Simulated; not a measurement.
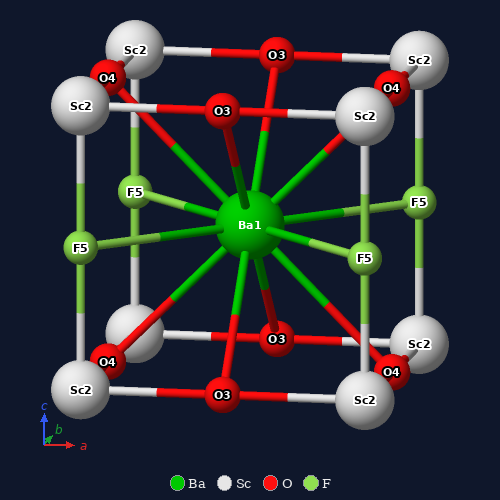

The system is BaScO₂F (P4/mmm, No. 123; 5 atoms in the cell); the picture shows the reference structure. 
- The cell is strained homogeneously, by one strain along x and y and another along z, with fractional coordinates fixed (x along [1 0 0], z along [0 0 1] of the conventional cell).
- First axis: strain along x and y. Second axis: strain along z.
- The scan uses a 5 × 5 grid. At 5 points there is no value.
- Points are written as (first, second).
- All energies are given in meV/atom relative to the lowest grid point.
- The reference cell is the one listed in the database, not relaxed at this level.
- The calculation used DFT PBEsol, scalar-relativistic, plane waves, PAW. Settings: cutoff 420 eV, k-mesh 6×6×6, gaussian smearing 0.05 eV, no spin polarisation.

Its coordinates:

```xyz
5
Lattice="4.2069 0.0000 0.0000 0.0000 4.2069 0.0000 0.0000 0.0000 4.2114" Properties=species:S:1:pos:R:3 pbc="T T T"
Ba    2.1035    2.1035    2.1057
Sc    0.0000    0.0000    0.0000
O     2.1035    0.0000    0.0000
O     0.0000    2.1035    0.0000
F     0.0000    0.0000    2.1057
```

Range: strain along x and y from −8 to 8 %; strain along z from −8 to 8 %.

### Predict the map.

The lowest grid point is at (0 %, −4 %). The highest grid point, (8 %, 8 %), lies 348 meV/atom above the lowest. The gap on the k-mesh is 3.2 eV at the lowest point and runs from 2.0 to 3.5 eV over the map.

```csv
"strain along z ↓, strain along x and y →",−8,−4,0,4,8
8,172,72,93,195,348
4,144,–,40,–,–
0,140,10,6,85,221
−4,171,–,0,–,190
−8,254,80,38,88,199
```

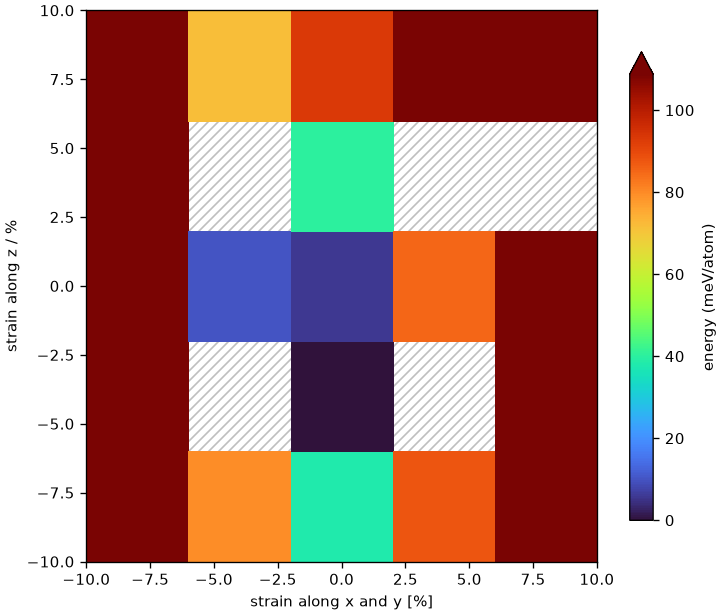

The picture shows one coloured cell a grid point, one colour for all values above the top of the scale, hatched blanks where no value was computed.
